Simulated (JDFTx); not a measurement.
## TiBr₂: 7 runs along one coordinate

System: TiBr₂ (P-3m1, 3 atoms in the cell).
Method: Kohn-Sham DFT of a periodic cell, PBE, PseudoDojo-SR-PBE-0.5-standard, no spin polarisation (JDFTx 1.7.0 (patched build)).

The 7 runs differ only in the geometry, by an even scaling of the cell at fixed fractional positions. The structure derives from an entry of the Crystallography Open Database.

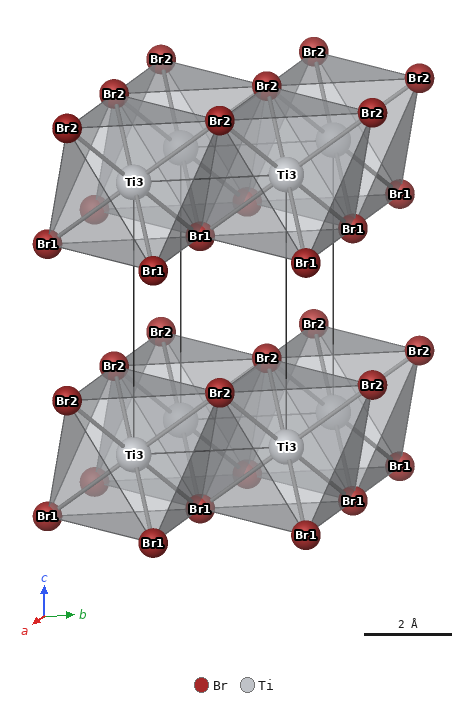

Figure 1. The structure of run 4 (polyhedral view of the cell of the calculation, seen slightly off an axis; polyhedra are completed across the faces of the cell; atoms are numbered from 1 in the order of the input).

**Input of run 4**
```
lattice \
    6.8578161063    -3.4289080531     0.0000000000 \
    0.0000000000     5.9390429624     0.0000000000 \
    0.0000000000     0.0000000000    12.2681020011
coords-type Lattice
ion Br     0.6666666667     0.3333333333     0.7500000000 1
ion Br     0.3333333333     0.6666666667     0.2500000000 1
ion Ti     0.0000000000     0.0000000000     0.0000000000 1

ion-species pseudo/Br.upf
ion-species pseudo/Ti.upf
elec-cutoff 42 336
elec-ex-corr gga-PBE
kpoint-folding 8 8 4
elec-smearing Fermi 0.0018374661
elec-n-bands 19
electronic-SCF nIterations 100 energyDiffThreshold 1e-09
electronic-minimize nIterations 30 energyDiffThreshold 1e-7
forces-output-coords Cartesian

dump-name run.$VAR
dump End Ecomponents EigStats BandEigs Kpoints Forces Stress
```

Command:
```bash
jdftx -c 1 -i TiBr2.in -o TiBr2.out
```

Run 2 differs from it as follows:
```diff
-    6.8578161063    -3.4289080531     0.0000000000 \
-    0.0000000000     5.9390429624     0.0000000000 \
-    0.0000000000     0.0000000000    12.2681020011
+    6.7651315539    -3.3825657769     0.0000000000 \
+    0.0000000000     5.8587757855     0.0000000000 \
+    0.0000000000     0.0000000000    12.1022965136
```

**Results, with one run withheld**

| run | volume per atom (Å³) | free energy per atom, from the lowest run given (meV) | pressure (GPa) |
| --- | --- | --- | --- |
| 1 | 23.200 | 8.13 | 2.64 |
| 2 | 23.694 | ? | ? |
| 3 | 24.187 | 0.00 | 0.09 |
| 4 | 24.681 | 1.41 | −0.99 |
| 5 | 25.175 | 5.94 | −1.94 |
| 6 | 25.668 | 13.25 | −2.79 |
| 7 | 26.162 | 23.04 | −3.55 |

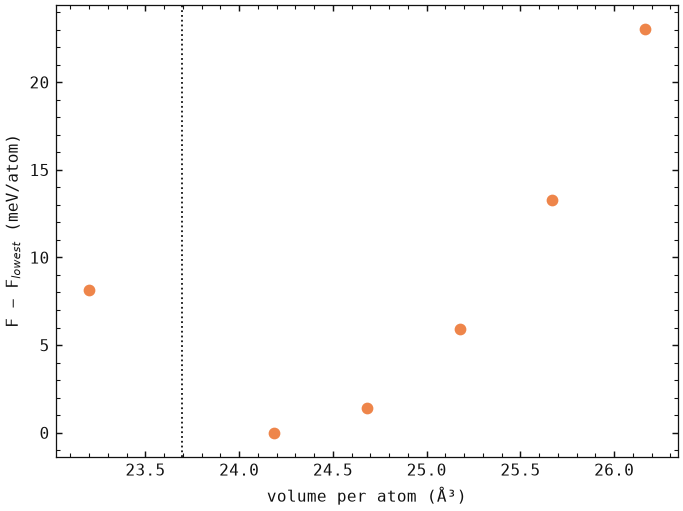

Figure 2. Free energy per atom of the runs given; the dotted line marks run 2.

Estimate the energy of run 2 from the others.

A cubic polynomial in V^(−2/3) (the Birch–Murnaghan form), fitted to the 6 runs given, misses them by under 0.01 meV per atom. With x = V^(−2/3) − 0.11755 Å⁻², it reads F = 2.3234 − 2467.3 x + 6.4821e+05 x² + 1.902e+06 x³ (meV per atom). At run 2 it gives 2.09 meV per atom, and the run itself gives 2.10. The slope of the fit gives a pressure −dF/dV of 1.29 GPa there, and the run prints 1.29 GPa. The fit has its minimum at 24.226 Å³ per atom, where V d²F/dV² gives 55.3 GPa. Cell shape and fractional positions are held, so this is the stiffness under even scaling; the relaxed bulk modulus wasn't computed and can be far lower in a crystal of layers, chains or molecules like this one.

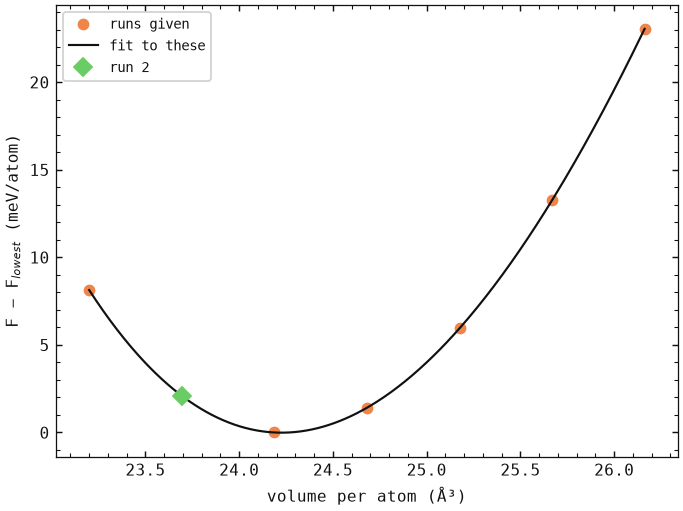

Figure 3. The fit and the withheld run.

**Some lines of the output (run 2)**
```
[...]
unit cell volume = 479.679
     Etot =      -85.4928620828400625
        F =      -85.4938827627873508
	HOMO-LUMO gap: +0.001399
	Optical gap  : +0.003493 at state 31 ( [ +0.250000 +0.250000 +0.500000 ] spin 0 )
```

Time and hardware: 7 timed runs behind this (PBE equation of state; inputs of 3 atoms) took 3.5 to 6.2 min of wall time each (median 5.2 min), on one thread of Arm Neoverse V1. The hosts were shared with other jobs.
